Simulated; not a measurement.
```yaml
crystal:
  lattice:
    - [2.78887, 0.00000, 0.00000]
    - [-1.39443, 2.41523, 0.00000]
    - [0.00000, 0.00000, 9.06184]
  atoms:
    - { symbol: Al, position: [0.66667, 0.33333, 0.75000] }
    - { symbol: Al, position: [0.00000, 0.00000, 0.50000] }
    - { symbol: Al, position: [0.33333, 0.66667, 0.25000] }
    - { symbol: Al, position: [0.00000, 0.00000, 0.00000] }
```

Space group P6₃/mmc; a cell that goes back to a database of computed crystals (as listed there, or changed since), not necessarily the ambient phase; computed pressure about 6 GPa in this cell.

The calculation used Kohn-Sham DFT of a periodic cell, PBEsol, built-in PAW.

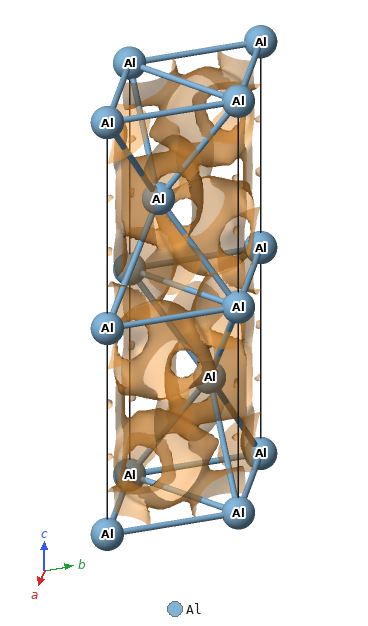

Al. Isosurface of the electron localisation function at 0.55 (orange), seen at an oblique angle. Core shells and regions of very low density are left out. Sticks mark near contacts.

In a PAW calculation such maps are meaningful between the atoms, not at the nuclei.

**Identify the bonds, lone pairs and shells in this picture.**

The surface consists of one network that runs through the whole crystal, counted in one cell of 4 atoms. Regions shared between cells count once. There are no localised bonds or lone pairs at this value.

Values along some short contacts:
Al–Al (2.78 Å): the ELF peaks at about 0.65 between the atoms.

**Does the calculation give a band gap?**

It is metallic or semimetallic at this level of theory: no gap opens.

A run of the PBEsol single point behind this (4 atoms in its input) took 1.4 s on one thread of Intel Xeon at 2.3 GHz, with a peak memory of 0.34 GiB. Command: `dft run input.yaml --threads 1 --pin off --max-ram 3584MiB --backend cpu --events-out ev --progress --plain --runs-dir out`. The host was shared, and the program was a development build.
